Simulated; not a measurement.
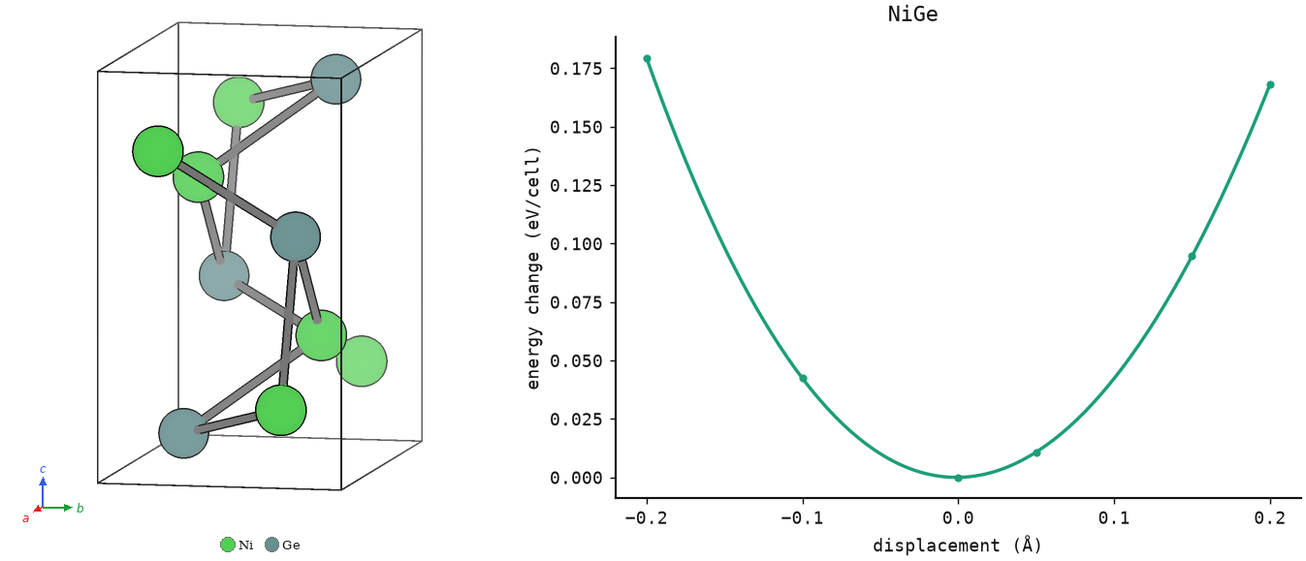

The figure shows the energy change against displacement for NiGe, space group Pnma (No. 62). The cell is drawn beside the plot.

The given structure:
```xyz
8
Lattice="5.3108 0.0000 0.0000 0.0000 3.4400 0.0000 0.0000 0.0000 5.7393" Properties=species:S:1:pos:R:3 pbc="T T T"
Ni    5.2735    2.5800    1.0840
Ni    0.0372    0.8600    4.6553
Ni    2.6926    0.8600    3.9536
Ni    2.6182    2.5800    1.7856
Ge    4.3105    2.5800    3.3770
Ge    1.0003    0.8600    2.3623
Ge    3.6557    0.8600    0.5073
Ge    1.6551    2.5800    5.2319
```

How it was computed, with an electronic-structure code: one atom of a crystal moved along a line, all else fixed, by plane-wave density functional theory with PAW datasets, free energies less that of the undisturbed cell, pressure positive in compression; scalar-relativistic. Level: PBEsol, no spin polarisation.

- wave cutoff: 420 eV
- k mesh: 8×12×8
- occupations: Gaussian
- smearing width: 0.15 eV
- k shift: (0, 0, 0) (mesh steps)
- start: relaxed
- moved atom: 5
- direction: (0.7077, −0.6085, −0.3589) (Cartesian unit vector)

From this curve and the settings, what does the calculation give for the force along the direction (sum over moved atoms) and pressure at the same points?

The force along the direction (sum over moved atoms) falls from 1.90 eV/Å at displacement −0.20 Å to −1.68 eV/Å at 0.20 Å, and changes sign near 0.00 Å. The pressure goes from 1.210 GPa at displacement −0.20 Å to 0.419 GPa at 0.20 Å, not monotonically, with a low of −0.052 GPa at 0.05 Å.

| displacement (Å) | force along the direction (sum over moved atoms) (eV/Å) | pressure (GPa) |
| --- | --- | --- |
| −0.20 | 1.90 | 1.210 |
| −0.10 | 0.87 | 0.378 |
| 0.00 | −0.01 | −0.012 |
| 0.05 | −0.42 | −0.052 |
| 0.15 | −1.25 | 0.163 |
| 0.20 | −1.68 | 0.419 |

Note: no spin polarisation, a magnetic state may lie lower.

Cost: 6 of the runs behind this (PBEsol single point; inputs of 8 atoms) took 46 to 78 s of wall time each (median 48 s), on 2 threads of AMD EPYC 9R45 (Zen 5) or Intel Xeon Platinum 8259CL (Skylake/Cascade Lake). Launch command: `dft run input.yaml --threads 2 --pin off --max-ram 5120MiB --backend cpu --events-out ev --progress --plain --runs-dir out`. The hosts were shared with other jobs. The program was a development build.
